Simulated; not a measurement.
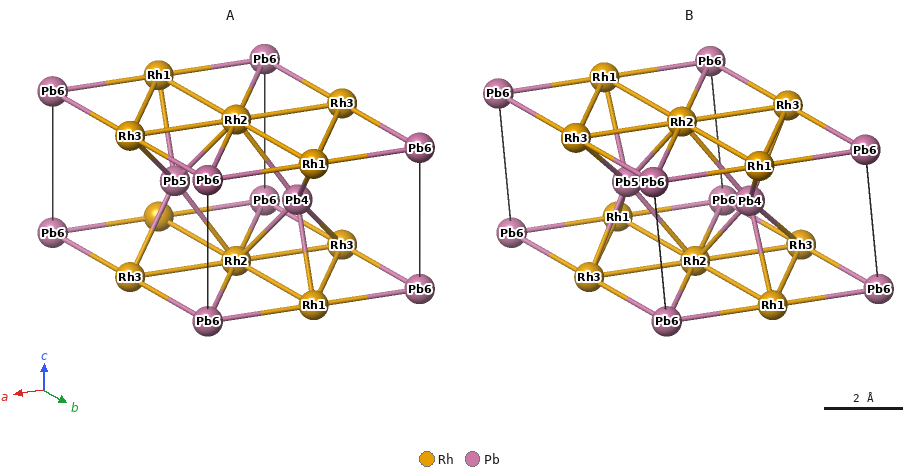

Two geometries of a crystal of RhPb (set up in P6/mmm): one is the relaxed structure, the other was perturbed away from it. The picture is a ball-and-stick view of the cell of the calculation, seen from a free direction.

Theory: DFT PBEsol, scalar-relativistic, plane waves, PAW. (plane-wave cutoff 420 eV; k-point mesh 6 × 6 × 8; occupations gaussian; smearing width 0.1 eV; no spin polarisation)

Which one is perturbed?

Answer. Structure B is the perturbed one. Shear of c along a, +8.0 %, is applied. The cell is then held and the atoms relaxed. It costs 20.6 meV per atom. Pressure: 0.0 GPa before, 0.5 GPa after. The principal stresses (compression positive) are 4.7 GPa along [2 0 −3], 0.2 GPa along [1 2 0], −3.4 GPa along [1 0 1]. The drawn cell changes at constant volume: a = b unchanged at 5.663 Å, c 4.443 → 4.457 Å (+0.3 %), α 90.0° → 92.3°, β 90.0° → 85.4°. The largest moves relative to the cell, 0.007 Å, are those of Pb4 and Pb5. Pb4 goes along [1 2 0]. Rh stays in place. Near-neighbour distances before and after: Pb–Rh 2.758 → 2.673 to 2.855 Å. The space group (tolerance 0.01 Å) goes from P6/mmm (No. 191) to C2/m (No. 12).

Wall-clock times with 6 atoms in the input, where recorded: PBEsol single point, 14 s; PBEsol relaxation, 1.7 min. They ran on one thread of Arm Neoverse V1. Launch command: `dft run input.yaml --threads 1 --pin off --max-ram 2560MiB --backend cpu --events-out ev --progress --plain --runs-dir out`. Each time covers all that its run computed. The hosts were shared, and the program was a development build.
